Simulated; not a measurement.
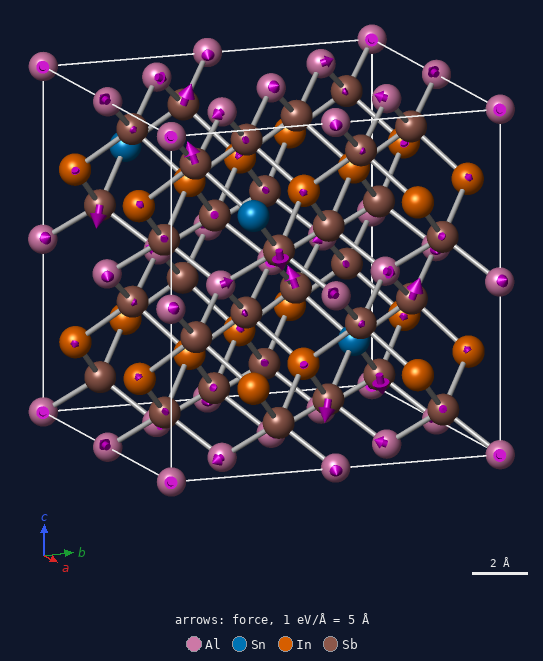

Starting geometry of a defect cell of composition Al8In7SnSb16 (cell charge −1) with the computed forces as purple arrows. Style: ball-and-stick. Shown: the conventional cell (2 times the calculation's cell), slightly off an axis. Lengths and directions refer to the drawn axes.

Case: Sn on a In site (c), charge -1, atoms relaxed at the host's cell.

Computed with an electronic-structure code, DFT PBE, scalar-relativistic, plane waves, PAW. Set-up: plane-wave cutoff 420 eV; k-point mesh 2 × 2 × 2; occupations gaussian; smearing width 0.02 eV; no spin polarisation; atoms relaxed in a fixed cell; force threshold 0.025 eV/Å; at most 45 steps.

Question: Is this structure relaxed? If not, where do the atoms go?

Answer: It isn't relaxed: the largest force vector, on Sb atoms, is 0.18 eV/Å. The final displacements follow the starting forces only in part (cosine between the two patterns 0.58). The energy falls by 19.6 meV per cell of the calculation in 2 accepted moves (3 points after the start). The largest force component goes from 0.16 to 0.0059 eV/Å. 1 step only repeated the SCF at the same geometry. The largest moves, 0.041 Å, are those of Sb atoms. By element the largest moves are Sb 0.041 Å, In 0.033 Å, Al 0.025 Å. Sn stays in place. The cell stays as it was. Among the contacts that change: Sb–Sn 2.891 → 2.916 Å, Al–Sb 2.727 → 2.708 Å, In–Sb 2.854 → 2.848 Å, In–Sb 2.866 → 2.859 Å. Cost: 49 s on 4 threads of Intel(R) Xeon(R) 6975P-C (Granite Rapids), on a shared host, peak memory 4.4 GiB.

Limits of the set-up: the cell is charged, on a uniform background, and energies carry no finite-size correction.
